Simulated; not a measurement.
**Geometry relaxation of Ta12H5C13N (part 1 of 3)**

The run: geometry relaxation of Ta12H5C13N (slab, 31 atoms in the cell). Method and program: DFT PBE+D3(BJ), scalar-relativistic, plane waves, PAW, no spin polarisation.

The structure derives from an entry of the Crystallography Open Database. The input holds or restrains some coordinates. It belongs to a series of runs on one base structure; here: 1 MeNH2 a cell, flat, over a hollow Ta-Ta-Ta site.

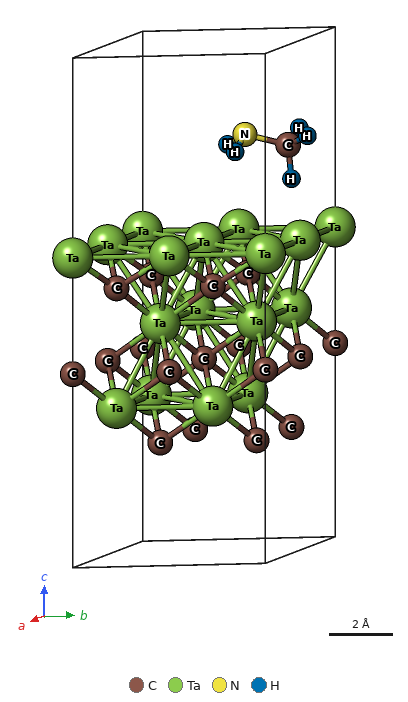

The structure as given in the input (ball-and-stick view of the cell of the calculation, with the vacuum cut short, seen slightly off an axis).

Input
```yaml
crystal:
  lattice:
    - [6.2855222138, 0.0, 0.0]
    - [-3.1427611069, 5.4434219132, 0.0]
    - [0.0, 0.0, 25.9379342461]
  atoms:
    - { symbol: C, position: [0.1666666667, 0.3333333333, 0.3084285712] }
    - { symbol: C, position: [0.1666666667, 0.8333333333, 0.3084285712] }
    - { symbol: C, position: [0.6666666667, 0.3333333333, 0.3084285712] }
    - { symbol: C, position: [0.6666666667, 0.8333333333, 0.3084285712] }
    - { symbol: Ta, position: [0.3333333333, 0.1666666667, 0.3578938385] }
    - { symbol: Ta, position: [0.3333333333, 0.6666666667, 0.3578938385] }
    - { symbol: Ta, position: [0.8333333333, 0.1666666667, 0.3578938385] }
    - { symbol: Ta, position: [0.8333333333, 0.6666666667, 0.3578938385] }
    - { symbol: C, position: [0.5, 0.5, 0.4073591057] }
    - { symbol: C, position: [0.5, 0.0, 0.4073591057] }
    - { symbol: C, position: [0.0, 0.5, 0.4073591057] }
    - { symbol: C, position: [0.0, 0.0, 0.4073591057] }
    - { symbol: Ta, position: [0.6666666667, 0.3333333333, 0.4581235682] }
    - { symbol: Ta, position: [0.6666666667, 0.8333333333, 0.4581235682] }
    - { symbol: Ta, position: [0.1666666667, 0.3333333333, 0.4581235682] }
    - { symbol: Ta, position: [0.1666666667, 0.8333333333, 0.4581235682] }
    - { symbol: C, position: [0.8333333333, 0.6666666667, 0.5086863314] }
    - { symbol: C, position: [0.8333333333, 0.1666666667, 0.5086863314] }
    - { symbol: C, position: [0.3333333333, 0.6666666667, 0.5086863314] }
    - { symbol: C, position: [0.3333333333, 0.1666666667, 0.5086863314] }
    - { symbol: Ta, position: [0.0, 0.5, 0.5532784744] }
    - { symbol: Ta, position: [0.0, 0.0, 0.5532784744] }
    - { symbol: Ta, position: [0.5, 0.5, 0.5532784744] }
    - { symbol: Ta, position: [0.5, 0.0, 0.5532784744] }
    - { symbol: C, position: [0.1664458615, 0.8159382422, 0.6630250708] }
    - { symbol: "N", position: [0.1635250105, 0.5904047348, 0.6772744708] }
    - { symbol: H, position: [0.3332830668, 0.976482674, 0.6790710672] }
    - { symbol: H, position: [0.0016517479, 0.8139268345, 0.6790710672] }
    - { symbol: H, position: [0.1666666667, 0.8333333333, 0.6203616887] }
    - { symbol: H, position: [0.3168278777, 0.5949191933, 0.6603995726] }
    - { symbol: H, position: [0.0083650172, 0.4437072582, 0.6603995726] }
basis:
  ecutwfc: 420
kpoints:
  mp_grid: { grid: [4, 4, 1] }
hamiltonian:
  xc: pbe
  dispersion: d3bj
scf:
  occupations: { method: gaussian, width: 0.1 }
output:
  forces: true
  eigenvalues: true
  write_density: true
  write_potential: true
  elf: true
  volumetric_format: npy
relax:
  adjacent_minimum: "off"
  f_tol: 0.04
  max_steps: 100
  constraints: [{ sites: [0, 1, 2, 3, 4, 5, 6, 7, 8, 9, 10, 11] }]
efield:
  axis: 3
  dipole_correction: true
  ramp_width: 0.04
```

Machine: 4 threads of Arm Neoverse V1, 24 GiB of memory available, shared host.

Run as:
```bash
dft run input.yaml --threads 4 --pin off --max-ram 12288MiB --backend cpu --events-out ev --progress --plain --runs-dir out
```

What the program printed
```
Engine: dft, aarch64-unknown-linux-gnu
Pseudopotentials: kind: paw
Pseudopotential: C, paw, valence charge 4, recommended cutoff 420 eV (normal), C.paw
Pseudopotential: Ta, paw, valence charge 13, recommended cutoff 420 eV (normal), Ta.paw
Pseudopotential: N, paw, valence charge 5, recommended cutoff 420 eV (normal), N.paw
Pseudopotential: H, paw, valence charge 1, recommended cutoff 420 eV (normal), H.paw
Functional definition: PBE
  parameter kappa = 0.804
  parameter beta = 0.06672455060314922
  exchange = pbe_x(kappa = kappa, mu = beta*pi^2/3)
  correlation = pbe_c(beta = beta)
Crystal: 31 atoms, lattice volume = 887.460 Å³
Basis set: ecut = 420 eV, 17451 PW (Γ), exchange–correlation on 90×90×360 points (8 copies of the dense FFT grid, shifted against one another)
Bands: 140, of which v1, the nominal top of the filled ones, is band 109 counted from 1 (108 counted from 0)
Symmetry: 1 space group operations
Space group: P1 (ITA 1), of the structure as read, at distance tolerance 9.6e-5 Å
k-points: 10 of 16 (time reversal used)
Non-local potential: C, projectors of the file, l = 0: 2, l = 1: 2, l = 2: 1
Non-local potential: Ta, projectors of the file, l = 0: 3, l = 1: 2, l = 2: 2, l = 3: 1
Non-local potential: N, projectors of the file, l = 0: 2, l = 1: 2, l = 2: 1
Non-local potential: H, projectors of the file, l = 0: 2, l = 1: 1
PAW form: soft (Blöchl's): semilocal exchange-correlation on the pseudo side does not see the compensation charge
PAW one-centre angular grid: C, 110 points (default); XC on 64 Gauss nodes
PAW one-centre angular grid: Ta, 590 points (default); XC on 64 Gauss nodes
PAW one-centre angular grid: N, 110 points (default); XC on 64 Gauss nodes
PAW one-centre angular grid: H, 110 points (default); XC on 64 Gauss nodes
Initial density: superposition of atomic densities (neutral atoms: chi_scale 0, normalization atom), corrected by the library's trained network
Initial wavefunctions: pseudopotential atomic-orbital guess
Functional: x = pbe(κ = 0.804, μ = 0.2195149727645171), c = pbe(β = 0.06672455060314922)
SCF iter   1: F=—  HF=-122916.512228 eV  |F-HF|=—  |Δ(HF+E_count)|=         —  Δρ=9.48e-3  dr2=1.67e1  ethr=1.77e-3  p=0.227 e·Å  D=4.62e-2 V/Å  ΔV_dip=-1.20 eV  dr2_dipole=7.36e0  V_vac-E_F(+/−)=5.22/6.42 eV  ⟨swp⟩=8.3  Hψ=7349  notcnv=0  defer=31
efield: sawtooth ramp at fractional position 0.9737 (placed from the atoms, in the widest stretch of the axis that holds none; the zero of the levels goes with the place), width 0.0400; the density the first Hamiltonian is built on has a dipole p = 0.227 e·Å; the dipole correction subtracts the counter field D = 4.62e-2 V/Å, which shifts the + side's vacuum level by -1.20 eV against the − side's; the planar-averaged density in the ramp window peaks in size at 2.3e-5 e/Å³
preconditioner: auto → LDOS  [metal: Δε(μ)=0.033 eV  Ē_g=7.897 eV  σ=0.100 eV  W_gap=0.18  n_scr=148 (ndim 8)  ℏωp=13.8 eV  f_vac=0.569  D(μ)=22.55/eV (n_scr^D=148)  β→1.0]
SCF iter   2: F=—  HF=-122916.256804 eV  |F-HF|=—  |Δ(HF+E_count)|=   2.55e-1  Δρ=3.05e-3  dr2=7.56e-1  ethr=1.77e-3  p=0.410 e·Å  D=8.37e-2 V/Å  ΔV_dip=-2.17 eV  dr2_dipole=2.79e-1  V_vac-E_F(+/−)=4.53/6.70 eV  ⟨swp⟩=1.0  Hψ=1610  notcnv=0  defer=47
SCF iter   3: F=—  HF=-122916.245540 eV  |F-HF|=—  |Δ(HF+E_count)|=   1.13e-2  Δρ=1.31e-3  dr2=8.98e-2  ethr=3.47e-4  p=0.421 e·Å  D=8.59e-2 V/Å  ΔV_dip=-2.23 eV  dr2_dipole=2.05e-2  V_vac-E_F(+/−)=4.55/6.78 eV  ⟨swp⟩=1.0  Hψ=1188  notcnv=0  defer=106
SCF iter   4: F=—  HF=-122916.243177 eV  |F-HF|=—  |Δ(HF+E_count)|=   2.36e-3  Δρ=4.67e-4  dr2=7.27e-3  ethr=4.12e-5  p=0.429 e·Å  D=8.74e-2 V/Å  ΔV_dip=-2.27 eV  dr2_dipole=1.88e-4  V_vac-E_F(+/−)=4.53/6.80 eV  ⟨swp⟩=2.0  Hψ=1280  notcnv=0  defer=106
SCF iter   5: F=—  HF=-122916.242744 eV  |F-HF|=—  |Δ(HF+E_count)|=   4.33e-4  Δρ=1.68e-4  dr2=3.49e-4  ethr=3.33e-6  p=0.430 e·Å  D=8.77e-2 V/Å  ΔV_dip=-2.27 eV  dr2_dipole=3.24e-6  V_vac-E_F(+/−)=4.54/6.81 eV  ⟨swp⟩=2.0  Hψ=1769  notcnv=0  defer=104
SCF iter   6: F=—  HF=-122916.242746 eV  |F-HF|=—  |Δ(HF+E_count)|=   2.35e-6  Δρ=7.07e-5  dr2=7.99e-5  ethr=1.60e-7  p=0.430 e·Å  D=8.76e-2 V/Å  ΔV_dip=-2.27 eV  dr2_dipole=5.41e-7  V_vac-E_F(+/−)=4.54/6.81 eV  ⟨swp⟩=3.3  Hψ=2773  notcnv=0  defer=93
SCF iter   7: F=-122916.242733 eV  HF=-122916.242749 eV  |F-HF|=1.58e-5  |Δ(HF+E_count)|=   2.36e-6  Δρ=3.47e-5  dr2=2.47e-5  ethr=1.83e-8  p=0.430 e·Å  D=8.76e-2 V/Å  ΔV_dip=-2.27 eV  dr2_dipole=2.40e-7  V_vac-E_F(+/−)=4.54/6.81 eV  ⟨swp⟩=27.1  Hψ=17785  notcnv=0
SCF 1 converged in 7 iterations: F = -122916.242733 eV  dr2 = 2.47e-5
  greatest PAW one-centre occupation: 0.999 electrons in one spin orbital (limit 2), on the Ta atom at site 6 (counted from 0), in its partial waves of l = 0
relax step   1: F+E_penalty+E_count = -122916.24273303 eV  Δ(F+E_penalty+E_count) = +0.000e0 eV  max|allowed force component| = 1.983e0 eV/Å  Δτ_max = 0.0000 Å  (7 SCF iters, dr2 threshold 4.00e-5 eV, accepted)
Initial density: handed on by an earlier stage of this run
Initial wavefunctions: those handed on with the density
iter 1 solved again at ethr=1.59e-4 eV; its pass at ethr=3.10e-3 eV (dr2=3.46e-1 eV) is discarded
SCF iter   1: F=—  HF=-122916.438582 eV  |F-HF|=—  |Δ(HF+E_count)|=         —  Δρ=8.48e-3  dr2=3.58e-1  ethr=1.59e-4  p=0.430 e·Å  D=8.76e-2 V/Å  ΔV_dip=-2.27 eV  dr2_dipole=2.96e-3  V_vac-E_F(+/−)=4.54/6.81 eV  ⟨swp⟩=2.0  Hψ=5041  notcnv=0  defer=144
efield: sawtooth ramp at fractional position 0.9737 (handed on by an earlier solve), width 0.0400; the density the first Hamiltonian is built on has a dipole p = 0.430 e·Å; the dipole correction subtracts the counter field D = 8.76e-2 V/Å, which shifts the + side's vacuum level by -2.27 eV against the − side's; the planar-averaged density in the ramp window peaks in size at 5.3e-6 e/Å³
preconditioner: auto → LDOS  [metal: Δε(μ)=0.033 eV  Ē_g=7.900 eV  σ=0.100 eV  W_gap=0.18  n_scr=148 (ndim 8)  ℏωp=13.8 eV  f_vac=0.568  D(μ)=22.38/eV (n_scr^D=148)  β→1.0]
SCF iter   2: F=—  HF=-122916.401035 eV  |F-HF|=—  |Δ(HF+E_count)|=   3.75e-2  Δρ=1.95e-3  dr2=8.99e-2  ethr=1.59e-4  p=0.414 e·Å  D=8.45e-2 V/Å  ΔV_dip=-2.19 eV  dr2_dipole=1.24e-2  V_vac-E_F(+/−)=4.62/6.81 eV  ⟨swp⟩=3.0  Hψ=2151  notcnv=0  defer=144
SCF iter   3: F=—  HF=-122916.386055 eV  |F-HF|=—  |Δ(HF+E_count)|=   1.50e-2  Δρ=4.32e-4  dr2=3.54e-3  ethr=4.12e-5  p=0.432 e·Å  D=8.81e-2 V/Å  ΔV_dip=-2.28 eV  dr2_dipole=4.60e-4  V_vac-E_F(+/−)=4.52/6.81 eV  ⟨swp⟩=2.7  Hψ=2161  notcnv=0  defer=151
SCF iter   4: F=—  HF=-122916.385787 eV  |F-HF|=—  |Δ(HF+E_count)|=   2.68e-4  Δρ=1.97e-4  dr2=1.26e-3  ethr=1.62e-6  p=0.431 e·Å  D=8.78e-2 V/Å  ΔV_dip=-2.28 eV  dr2_dipole=2.88e-4  V_vac-E_F(+/−)=4.53/6.81 eV  ⟨swp⟩=3.0  Hψ=2594  notcnv=0  defer=151
SCF iter   5: F=—  HF=-122916.385680 eV  |F-HF|=—  |Δ(HF+E_count)|=   1.07e-4  Δρ=9.34e-5  dr2=2.70e-4  ethr=5.76e-7  p=0.429 e·Å  D=8.76e-2 V/Å  ΔV_dip=-2.27 eV  dr2_dipole=7.33e-5  V_vac-E_F(+/−)=4.53/6.81 eV  ⟨swp⟩=2.0  Hψ=1834  notcnv=0  defer=151
SCF iter   6: F=-122916.385646 eV  HF=-122916.385663 eV  |F-HF|=1.71e-5  |Δ(HF+E_count)|=   1.67e-5  Δρ=2.64e-5  dr2=2.00e-5  ethr=4.59e-8  p=0.429 e·Å  D=8.76e-2 V/Å  ΔV_dip=-2.27 eV  dr2_dipole=4.88e-6  V_vac-E_F(+/−)=4.53/6.81 eV  ⟨swp⟩=25.0  Hψ=16833  notcnv=0
SCF 2 converged in 6 iterations: F = -122916.385646 eV  dr2 = 2.00e-5
relax step   2: F+E_penalty+E_count = -122916.38564593 eV  Δ(F+E_penalty+E_count) = -1.429e-1 eV  max|allowed force component| = 5.952e-1 eV/Å  Δτ_max = 0.1935 Å  (6 SCF iters, dr2 threshold 1.00e-4 eV, accepted)
[... from here on the SCF iterations and repeated set-up lines of each step are left out, up to the last step ...]
SCF 3 converged in 5 iterations: F = -122916.455814 eV  dr2 = 1.88e-5
relax step   3: F+E_penalty+E_count = -122916.45581427 eV  Δ(F+E_penalty+E_count) = -7.017e-2 eV  max|allowed force component| = 5.542e-1 eV/Å  Δτ_max = 0.1945 Å  (5 SCF iters, dr2 threshold 2.21e-5 eV, accepted)
SCF 4 converged in 5 iterations: F = -122916.518335 eV  dr2 = 1.79e-5
relax step   4: F+E_penalty+E_count = -122916.51833485 eV  Δ(F+E_penalty+E_count) = -6.252e-2 eV  max|allowed force component| = 5.158e-1 eV/Å  Δτ_max = 0.1971 Å  (5 SCF iters, dr2 threshold 2.77e-5 eV, accepted)
SCF 5 converged in 5 iterations: F = -122916.584138 eV  dr2 = 1.22e-5
relax step   5: F+E_penalty+E_count = -122916.58413815 eV  Δ(F+E_penalty+E_count) = -6.580e-2 eV  max|allowed force component| = 4.648e-1 eV/Å  Δτ_max = 0.1958 Å  (5 SCF iters, dr2 threshold 1.00e-4 eV, accepted)
SCF 6 converged in 5 iterations: F = -122916.663515 eV  dr2 = 5.63e-5
relax step   6: F+E_penalty+E_count = -122916.66351543 eV  Δ(F+E_penalty+E_count) = -7.938e-2 eV  max|allowed force component| = 4.841e-1 eV/Å  Δτ_max = 0.2000 Å  (5 SCF iters, dr2 threshold 1.00e-4 eV, accepted)
SCF 7 converged in 5 iterations: F = -122916.739809 eV  dr2 = 4.44e-5
relax step   7: F+E_penalty+E_count = -122916.73980913 eV  Δ(F+E_penalty+E_count) = -7.629e-2 eV  max|allowed force component| = 5.777e-1 eV/Å  Δτ_max = 0.1941 Å  (5 SCF iters, dr2 threshold 1.00e-4 eV, accepted)
SCF 8 converged in 5 iterations: F = -122916.864865 eV  dr2 = 9.97e-5
relax step   8: F+E_penalty+E_count = -122916.86486484 eV  Δ(F+E_penalty+E_count) = -1.251e-1 eV  max|allowed force component| = 1.050e0 eV/Å  Δτ_max = 0.1955 Å  (5 SCF iters, dr2 threshold 1.00e-4 eV, accepted)
SCF 9 converged in 6 iterations: F = -122917.117618 eV  dr2 = 2.29e-5
relax step   9: F+E_penalty+E_count = -122917.11761782 eV  Δ(F+E_penalty+E_count) = -2.528e-1 eV  max|allowed force component| = 1.334e0 eV/Å  Δτ_max = 0.1907 Å  (6 SCF iters, dr2 threshold 1.00e-4 eV, accepted)
SCF 10 converged in 6 iterations: F = -122917.152722 eV  dr2 = 3.25e-5
relax step  10: F+E_penalty+E_count = -122917.15272157 eV  Δ(F+E_penalty+E_count) = -3.510e-2 eV  max|allowed force component| = 2.630e0 eV/Å  Δτ_max = 0.1950 Å  (6 SCF iters, dr2 threshold 1.00e-4 eV, accepted)
SCF 11 converged in 5 iterations: F = -122917.374842 eV  dr2 = 5.88e-5
relax step  11: F+E_penalty+E_count = -122917.37484196 eV  Δ(F+E_penalty+E_count) = -2.221e-1 eV  max|allowed force component| = 4.577e-1 eV/Å  Δτ_max = 0.1906 Å  (5 SCF iters, dr2 threshold 1.00e-4 eV, accepted)
SCF 12 converged in 7 iterations: F = -122917.409375 eV  dr2 = 5.28e-6
relax step  12: F+E_penalty+E_count = -122917.40937515 eV  Δ(F+E_penalty+E_count) = -3.453e-2 eV  max|allowed force component| = 3.147e-1 eV/Å  Δτ_max = 0.1946 Å  (7 SCF iters, dr2 threshold 1.31e-5 eV, accepted)
SCF 13 converged in 6 iterations: F = -122917.437637 eV  dr2 = 2.38e-6
relax step  13: F+E_penalty+E_count = -122917.43763699 eV  Δ(F+E_penalty+E_count) = -2.826e-2 eV  max|allowed force component| = 2.386e-1 eV/Å  Δτ_max = 0.2000 Å  (6 SCF iters, dr2 threshold 6.19e-6 eV, accepted)
SCF 14 converged in 5 iterations: F = -122917.467276 eV  dr2 = 7.43e-6
relax step  14: F+E_penalty+E_count = -122917.46727623 eV  Δ(F+E_penalty+E_count) = -2.964e-2 eV  max|allowed force component| = 2.202e-1 eV/Å  Δτ_max = 0.1980 Å  (5 SCF iters, dr2 threshold 2.69e-5 eV, accepted)
SCF 15 converged in 5 iterations: F = -122917.493348 eV  dr2 = 8.98e-6
relax step  15: F+E_penalty+E_count = -122917.49334784 eV  Δ(F+E_penalty+E_count) = -2.607e-2 eV  max|allowed force component| = 3.803e-1 eV/Å  Δτ_max = 0.1992 Å  (5 SCF iters, dr2 threshold 2.79e-5 eV, accepted)
SCF 16 converged in 5 iterations: F = -122917.516988 eV  dr2 = 4.60e-6
relax step  16: F+E_penalty+E_count = -122917.51698777 eV  Δ(F+E_penalty+E_count) = -2.364e-2 eV  max|allowed force component| = 4.591e-1 eV/Å  Δτ_max = 0.1912 Å  (5 SCF iters, dr2 threshold 1.00e-4 eV, accepted)
SCF 17 converged in 5 iterations: F = -122917.546513 eV  dr2 = 4.40e-6
relax step  17: F+E_penalty+E_count = -122917.54651311 eV  Δ(F+E_penalty+E_count) = -2.953e-2 eV  max|allowed force component| = 7.964e-2 eV/Å  Δτ_max = 0.2000 Å  (5 SCF iters, dr2 threshold 1.00e-4 eV, accepted)
SCF 18 converged in 8 iterations: F = -122917.550424 eV  dr2 = 3.06e-8
relax step  18: F+E_penalty+E_count = -122917.55042409 eV  Δ(F+E_penalty+E_count) = -3.911e-3 eV  max|allowed force component| = 2.056e-1 eV/Å  Δτ_max = 0.2000 Å  (8 SCF iters, accepted)
SCF 19 converged in 7 iterations: F = -122917.547676 eV  dr2 = 5.95e-7
relax step  19: F+E_penalty+E_count = -122917.54767600 eV  Δ(F+E_penalty+E_count) = +2.748e-3 eV  max|allowed force component| = 1.975e-1 eV/Å  Δτ_max = 0.0550 Å  (7 SCF iters, dr2 threshold 2.64e-6 eV, rejected (line search))
SCF 20 converged in 8 iterations: F = -122917.554388 eV  dr2 = 1.47e-8
relax step  20: F+E_penalty+E_count = -122917.55438833 eV  Δ(F+E_penalty+E_count) = -3.964e-3 eV  max|allowed force component| = 1.995e-2 eV/Å  Δτ_max = 0.0266 Å  (8 SCF iters, accepted)
```

The PBE+D3(BJ) relaxation behind this (31 atoms in its input) needed 18 min (wall time) on 4 threads of Arm Neoverse V1. The machine was shared, and the program was a development build.
